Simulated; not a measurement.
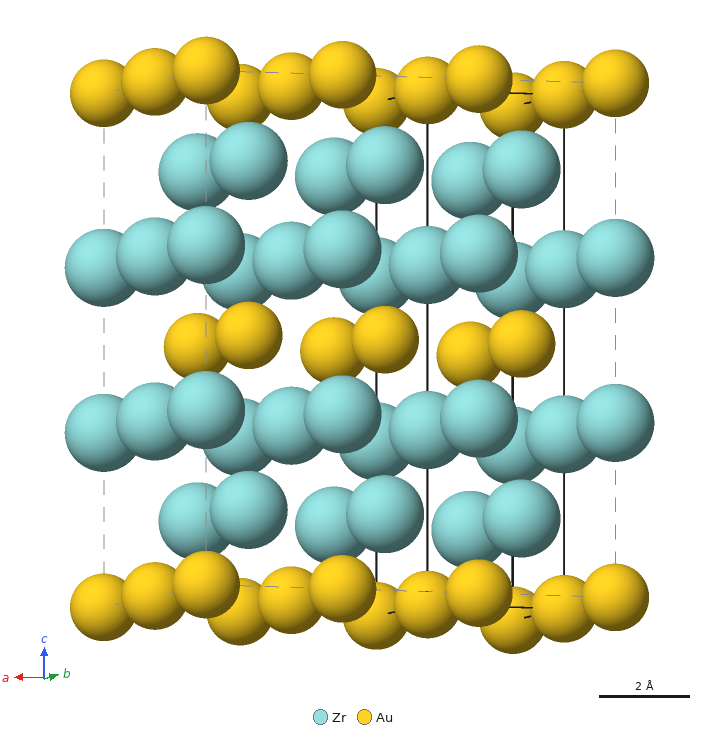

Drawn in the spheres-only manner and seen from a general direction. Shown are 3×2×1 repeats of the conventional unit cell, one of them outlined in solid lines.

The structure is one of Zr2Au. The atoms follow space group I4/mmm (No. 139); the Bravais lattice is body-centred tetragonal. With Z = 2, the cell contains 4 Zr, 2 Au.

Source of the structure: a structure as deposited in the Crystallography Open Database. It is drawn as it came out of a relaxation with the program, DFT PBE+D3(BJ), scalar-relativistic, plane waves, PAW.

Time and hardware: the PBE+D3(BJ) cell relaxation behind this (3 atoms in its input) took 3.6 min on one thread of Arm Neoverse V2, with a peak memory of 0.86 GiB. The host was shared with other jobs. The program was a development build.
